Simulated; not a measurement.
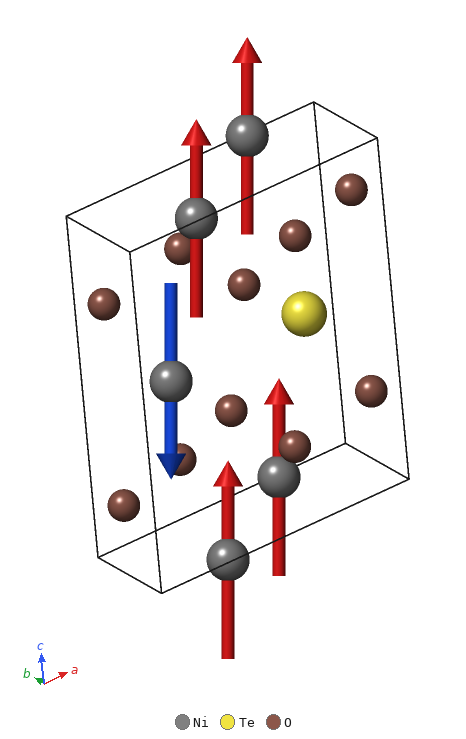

View slightly off an axis, drawn as a spheres-only model. Lines trace the edges of the cell (the run's own, in a reduced setting). Arrows are the site magnetic moments above 0.25 μB (those induced on non-metal atoms are left out); longer means larger, and red and blue are up and down (without spin-orbit coupling the axis itself is arbitrary).

This is the lowest state found for Ni₃TeO₆. Level of theory and settings: DFT, PAW plane waves, LDA+U, plane-wave cutoff 420 eV, k-points about 0.38 Å⁻¹ apart, Fermi-Dirac smearing of 0.1 eV, U_eff = 3.78 eV on Ni d, collinear spins.

What order do the moments form, and how large are they?

Ferrimagnetic (within this cell). Site moments: 2 Ni +1.5 to +1.6 μB and 1 Ni −1.5 μB. The net spin moment of the whole cell is 2.0 μB, including what lies between the atoms and on sites without an arrow.

Where the cell comes from: a structure as deposited in the Crystallography Open Database, scaled to 98.6 % of the listed volume. No relaxation was applied. An electronic-structure calculation with the program was run on it.

At this level of theory the cell isn't at rest (stretched, at -7 GPa and force components up to 1.5 eV/Å), so its distances can differ from those at equilibrium, the more so the softer the solid, and its magnetic state may change on relaxation.

Time and hardware: the run behind this (10 atoms in its input) took 1.8 min on 2 threads (processor not recorded). Launch command: `dft run input.yaml --threads 2 --pin off --max-ram 5120MiB --backend cpu --events-out ev --progress --plain --runs-dir out`. The program was a development build.
